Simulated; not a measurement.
```cif
data_structure
_symmetry_space_group_name_H-M 'P 1'
_symmetry_Int_Tables_number 1
_cell_length_a 3.0402
_cell_length_b 3.0402
_cell_length_c 12.8581
_cell_angle_alpha 90.000
_cell_angle_beta 90.000
_cell_angle_gamma 120.000
_cell_volume 102.92
loop_
_atom_site_label
_atom_site_type_symbol
_atom_site_fract_x
_atom_site_fract_y
_atom_site_fract_z
_atom_site_occupancy
Ge1 Ge 0.33333 0.66667 0.75000 1
Ge2 Ge 0.66667 0.33333 0.25000 1
Ti1 Ti 0.66667 0.33333 0.91077 1
Ti2 Ti 0.33333 0.66667 0.08923 1
Ti3 Ti 0.33333 0.66667 0.41077 1
Ti4 Ti 0.66667 0.33333 0.58923 1
C1 C 0.00000 0.00000 0.00000 1
C2 C 0.00000 0.00000 0.50000 1
```

Space group P6₃/mmc; a cell that goes back to a database of computed crystals (as listed there, or changed since), not necessarily the ambient phase.

Method: Kohn-Sham DFT of a periodic cell, PBEsol, built-in PAW.

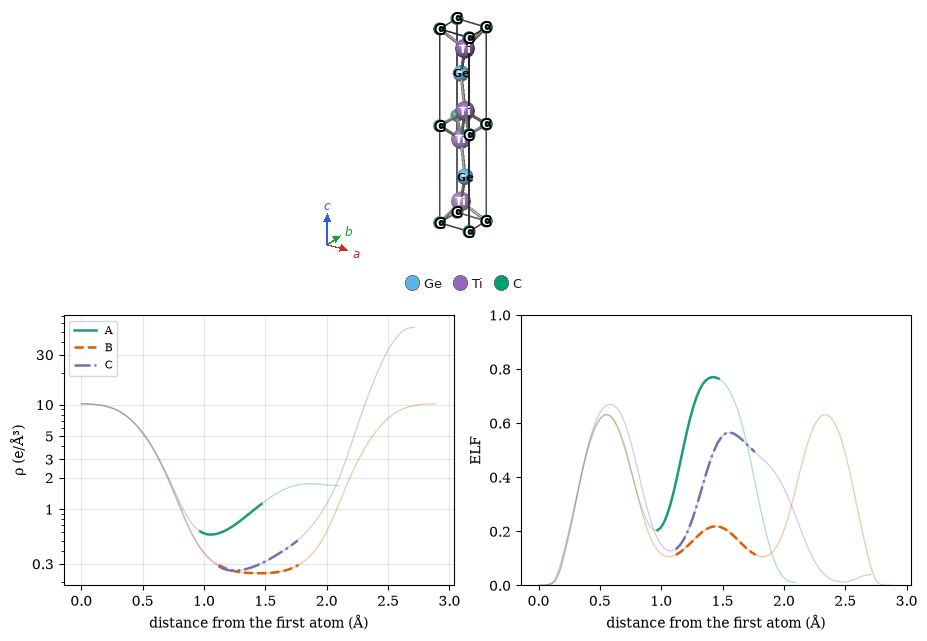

Ti₂GeC. Valence charge density (pseudo) and electron localisation function along straight lines between neighbouring atoms. Thin, pale parts lie inside the atomic spheres. The structure is drawn too.

Core electrons are frozen (PAW), and the valence fields are smoothed inside the atomic spheres.

Question: Which curve belongs to which contact (Ti–C, Ti–Ge and Ti–Ti)? The first atom named is at distance zero.

Answer: Curve A: Ti–C (2.10 Å): ρ at the midpoint is about 0.57 e/Å³; the ELF peaks at about 0.75 in the valence shell of C, 0.7 Å from its nucleus, and is about 0.25 at the midpoint. Curve B: Ti–Ti (2.89 Å): the density is about 0.24 e/Å³ at the midpoint; the ELF is about 0.20 at the midpoint (no localised pair shows between them). Curve C: Ti–Ge (2.71 Å): ρ is about 0.27 e/Å³ halfway; the ELF is about 0.40 at the midpoint.

Run time: the PBEsol cell relaxation behind this (8 atoms in its input) needed 24 s of wall time on 4 threads of Arm Neoverse V1, with a peak memory of 0.56 GiB. The command was `dft run input.yaml --threads 4 --pin off --max-ram 11264MiB --backend cpu --events-out ev --progress --plain --runs-dir out`. The host was shared, and the program was a development build.
